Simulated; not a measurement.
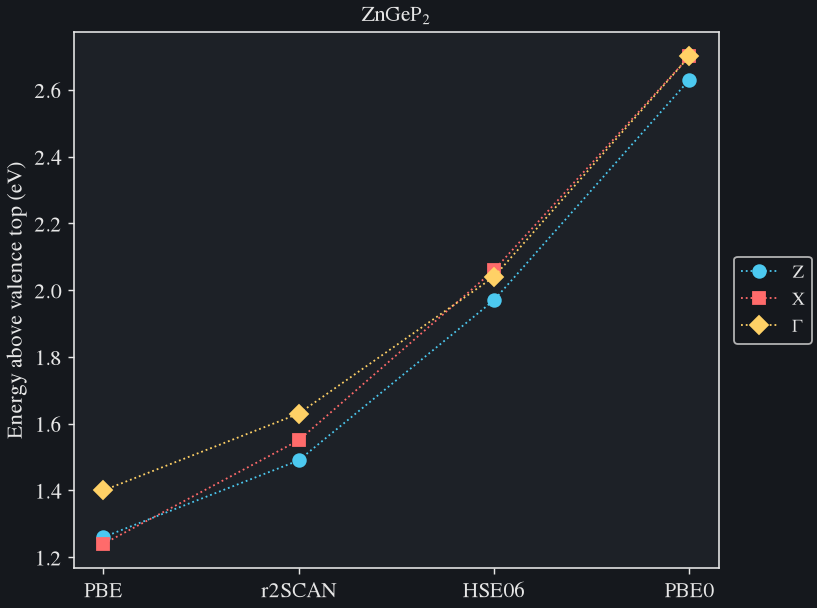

Lowest conduction level at each named k point, counted from the valence-band top at Γ, by several methods on one cell of chalcopyrite-type ZnGeP₂, space group I-42d (No. 122), 8 atoms in the primitive cell, relaxed with r2SCAN; a = 5.447 Å, c = 10.731 Å (tetragonal axes). All runs are without spin-orbit coupling and carry no moments. In reduced coordinates of the cell that was run, Z is (0.5, 0.5, −0.5) and X is (0.5, −0.5, 0). The smallest gap lies off these points.

Q: Does HSE06 shift these levels rigidly from PBE?

A: The shifts are +0.71 eV at Z, +0.82 eV at X and +0.64 eV at Γ, and at points that aren't plotted +0.87 eV (N), +0.80 eV (P), +0.72 eV (Σ) and +0.82 eV (Y): over the named points that both runs hold, a spread of 0.23 eV on a mean of 0.77 eV, so one shift describes them only roughly.

Q: How do the methods rank at Z?

A: From low to high: PBE 1.26, r2SCAN 1.49, HSE06 1.97, PBE0 2.63 eV.

```csv
method,program,Z (eV),X (eV),Γ (eV)
PBE,unnamed code,1.26,1.24,1.40
r2SCAN,unnamed code,1.49,1.55,1.63
HSE06,unnamed code,1.97,2.06,2.04
PBE0,unnamed code,2.63,2.70,2.70
```

Settings. PBE: built-in PAW set, 6×6×6 k mesh, 420 eV cutoff, Fermi-Dirac smearing of 0.02 eV. r2SCAN: built-in PAW set, 6×6×6 k mesh, 500 eV cutoff, fixed occupations. HSE06: built-in PAW set, 4×4×4 k mesh, 420 eV cutoff, fixed occupations. PBE0: built-in PAW set, 4×4×4 k mesh, 420 eV cutoff, fixed occupations.

Spin-orbit coupling is left out, which matters for Ge. r2SCAN, HSE06 and PBE0: the PAW data sets were made with another functional. LDA, GGA and most meta-GGA functionals understate gaps. HSE06 and PBE0: the k mesh is thin for exact exchange. Over all k points computed the smallest gap is 1.21 eV in PBE, 1.43 eV in r2SCAN, 1.89 eV in HSE06 and 2.54 eV in PBE0, from the valence top at Γ to the conduction bottom at a point off the named ones. In reduced coordinates of the cell that was run, N is (0.5, 0, 0), P is (0.75, −0.25, −0.25), Σ is (0.314, −0.314, 0.314) and Y is (0.5, −0.5, 0.129).

Wall time of the runs with 8 atoms in the input: PBE band structure, 22 s on 2 threads; r2SCAN single point, 24 s on 2 threads; HSE06 single point, 1.9 min on one NVIDIA H100 GPU, with 2 threads; PBE0 single point, 2.4 min on one NVIDIA H100 GPU, with 2 threads. They ran on 2 threads of AMD EPYC 7R13 (Zen 3), plus one NVIDIA H100 GPU for 2 of the runs. The times give a sense of scale, and aren't a controlled comparison. The hosts were shared with other jobs. The program was a development build.
